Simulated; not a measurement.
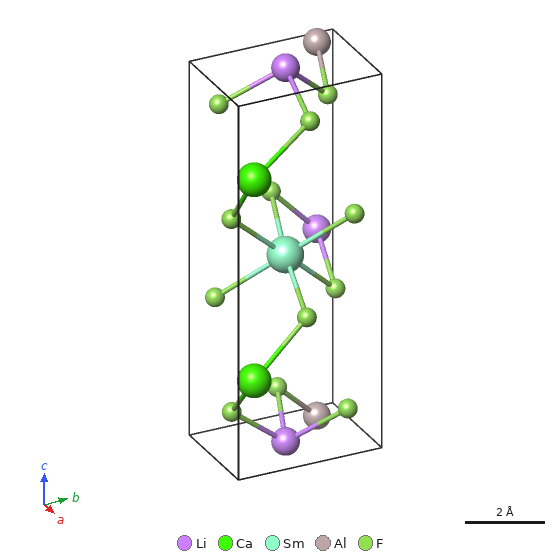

The image is a ball-and-stick drawing of a crystal, viewed slightly off an axis. The frame is the supercell; atoms at its boundary are shown with their periodic copies. The host is LiCaAlF6, in a cell of 18 sites, and the cell is neutral.

### How does this supercell depart from the perfect host?

Samarium on an aluminium site (a substitutional impurity). It is bonded to six F in an octahedral arrangement at about 2.2 Å.

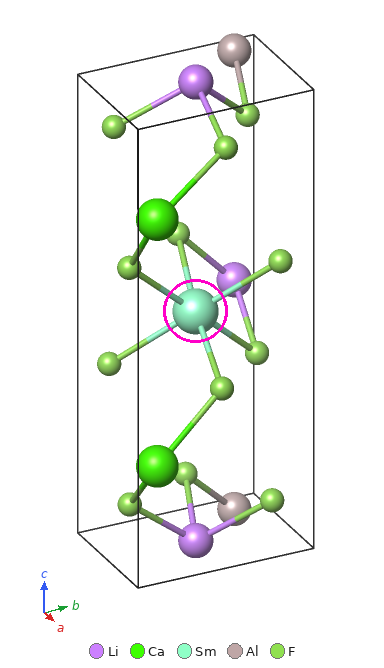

The same cell with a ring at the defect's site.

The atoms were relaxed in the host's cell with DFT PBE+U, scalar-relativistic, plane waves, PAW.

Timing: a run of the PBE+U relaxation behind this (18 atoms in its input) took 91 s on 8 threads of Arm Neoverse V1, with a peak memory of 1.2 GiB. The machine was shared, so the time is rough. The program was a development build.
